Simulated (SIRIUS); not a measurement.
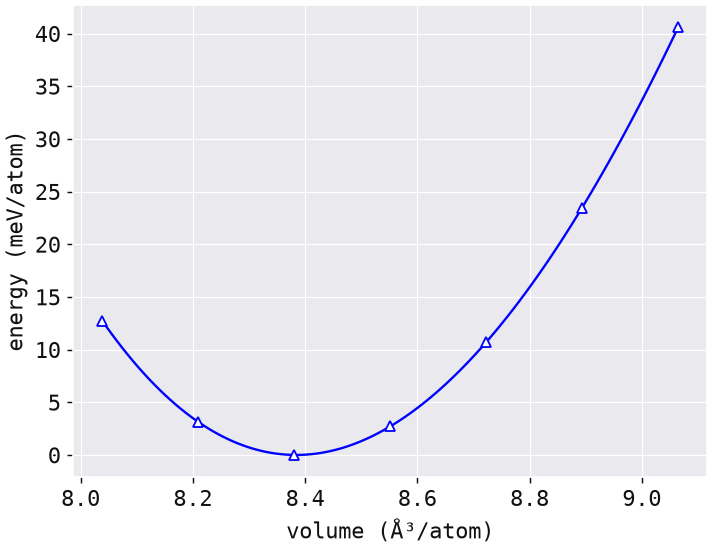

The picture above shows the energy against volume.

How it was computed, with SIRIUS 7.12.0: all-electron LAPW DFT, no spin polarisation; energies at scaled volumes of the given cell, shape and fractions fixed, counted from the fit's minimum, third-order Birch-Murnaghan fit. Level: PBEsol.

Question: For which of these solids was it computed?
A. TiB₂, P6/mmm (No. 191)
B. Sn, I4_1/amd (No. 141)
C. Al, Fm-3m (No. 225)
D. MoS₂, R3m (No. 160)

Answer: A, TiB₂: energy from −0.03 meV/atom to 40.68 meV/atom, V0 8.384 Å³/atom, B0 268 GPa. The others give: MoS₂, energy from 0.01 meV/atom to 37.04 meV/atom, V0 17.77 Å³/atom, B0 155 GPa; Sn, energy from 0.37 meV/atom to 33.47 meV/atom, V0 26.86 Å³/atom, B0 57.5 GPa; Al, energy from 0.07 meV/atom to 26.95 meV/atom, V0 16.2 Å³/atom, B0 83.1 GPa.

For MoS₂, limits of the calculation: the atomic fractions, and in a volume scan the shape, are frozen while scaling, which makes layered, chain and framework solids too stiff.

For Sn, limits of the calculation: the atomic fractions, and in a volume scan the shape, are frozen while scaling, which makes layered, chain and framework solids too stiff.

For TiB₂, limits of the calculation: the atomic fractions, and in a volume scan the shape, are frozen while scaling, which makes layered, chain and framework solids too stiff.

Cost: 4 timed runs behind this (PBEsol equation of state) needed 75 s to 19 min of wall time each, on one thread of various Arm Neoverse and Intel Xeon processors. The hosts were shared with other jobs, which can slow a run.
